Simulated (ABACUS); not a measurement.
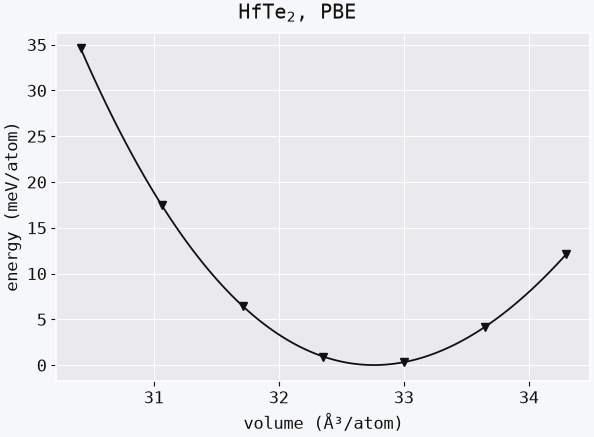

The figure shows the energy against volume for HfTe₂, space group P-3m1 (No. 164).

The given structure:
```xyz
3
Lattice="3.9924 0.0000 0.0000 -1.9962 3.4575 0.0000 0.0000 0.0000 7.0324" Properties=species:S:1:pos:R:3 pbc="T T T"
Hf    0.0000    0.0000    0.0000
Te    1.9962    1.1525    5.2933
Te    0.0000    2.3050    1.7391
```

Calculation (ABACUS 3.10.1): DFT in plane waves or numerical atomic orbitals with pseudopotentials, no spin polarisation; energies at scaled volumes of the given cell, shape and fractions fixed, counted from the fit's minimum, third-order Birch-Murnaghan fit. Level: PBE.

```
         setting                                value
          k mesh                                8×8×4
     occupations                          Fermi–Dirac
  smearing width                              0.05 eV
      potentials  PseudoDojo NC SR 0.4.1 PBE standard
     wave cutoff                              1129 eV
  density cutoff                              4517 eV
program settings                             basis pw
```

This calculation gives: equilibrium volume 32.76 Å³/atom and bulk modulus 58.1 GPa.

Now Te is replaced by S on all its sites, which gives HfS₂ in the same structure. The second calculation uses wave cutoff 789.13 eV and k mesh 8×8×5. What happens?

The equilibrium volume falls from 32.76 to 23.58 Å³/atom (−28 %) and the bulk modulus rises from 58.1 to 91.3 GPa (+57 %).

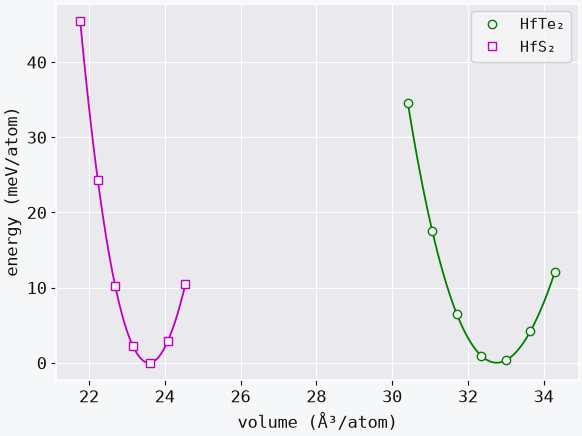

The two results together.

For both, limits of the calculation: the atomic fractions, and in a volume scan the shape, are frozen while scaling, which makes layered, chain and framework solids too stiff.

V0 and the bulk modulus come from third-order Birch–Murnaghan fits.

Timing: 16 timed runs behind this (PBE equation of state; inputs of 3 atoms) took 21 s to 3.9 min of wall time each (median 32 s), on 4 MPI ranks of Intel Xeon Platinum 8259CL (Skylake/Cascade Lake) or Intel Xeon Platinum 8488C (Sapphire Rapids). Launch command: `OMP_NUM_THREADS=1 mpirun -np 4 abacus > log`. The hosts were shared with other jobs, which can slow a run.
